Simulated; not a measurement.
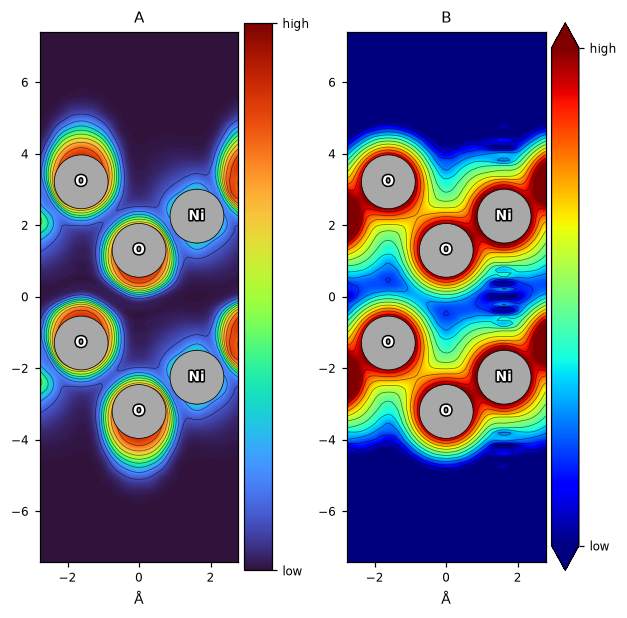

NiO₂ (slab): 2 fields on the (110) plane of the calculation cell, a cut from vacuum to vacuum, with unlabelled colour scales. Grey discs cover the atomic cores.

Computed without spin polarisation; Hubbard U of 6.2 eV on Ni d only.

Level of theory: DFT PBE+U+D3(BJ), scalar-relativistic, plane waves, PAW.

```cif
data_structure
_symmetry_space_group_name_H-M 'P 1'
_symmetry_Int_Tables_number 1
_cell_length_a 2.8049
_cell_length_b 2.8049
_cell_length_c 40.2733
_cell_angle_alpha 90.000
_cell_angle_beta 90.000
_cell_angle_gamma 120.000
_cell_volume 274.39
loop_
_atom_site_label
_atom_site_type_symbol
_atom_site_fract_x
_atom_site_fract_y
_atom_site_fract_z
_atom_site_occupancy
O1 O 0.99739 0.99479 0.42025 1
Ni1 Ni 0.33073 0.66145 0.44407 1
O2 O 0.66406 0.32812 0.46782 1
O3 O 0.99739 0.99479 0.53218 1
Ni2 Ni 0.33073 0.66145 0.55593 1
O4 O 0.66406 0.32812 0.57975 1
```

Match the panels to the quantities (electron localisation function and valence pseudo-density).

Answer. Panel A: electron localisation function. Panel B: valence pseudo-density. From the grid: Ni–O (1.88 Å): ρ at the midpoint is about 0.8 e/Å³; the ELF peaks at about 0.85 in the valence shell of O, 0.6 Å from its nucleus, and is about 0.30 at the midpoint.

The PBE+U+D3(BJ) relaxation behind this (6 atoms in its input) needed 1.8 min on 4 threads of Arm Neoverse V2, with a peak memory of 0.83 GiB. Command: `dft run input.yaml --threads 4 --pin off --max-ram 10240MiB --backend cpu --events-out ev --progress --plain --runs-dir out`. The host was shared, so the time is rough. The program was a development build.
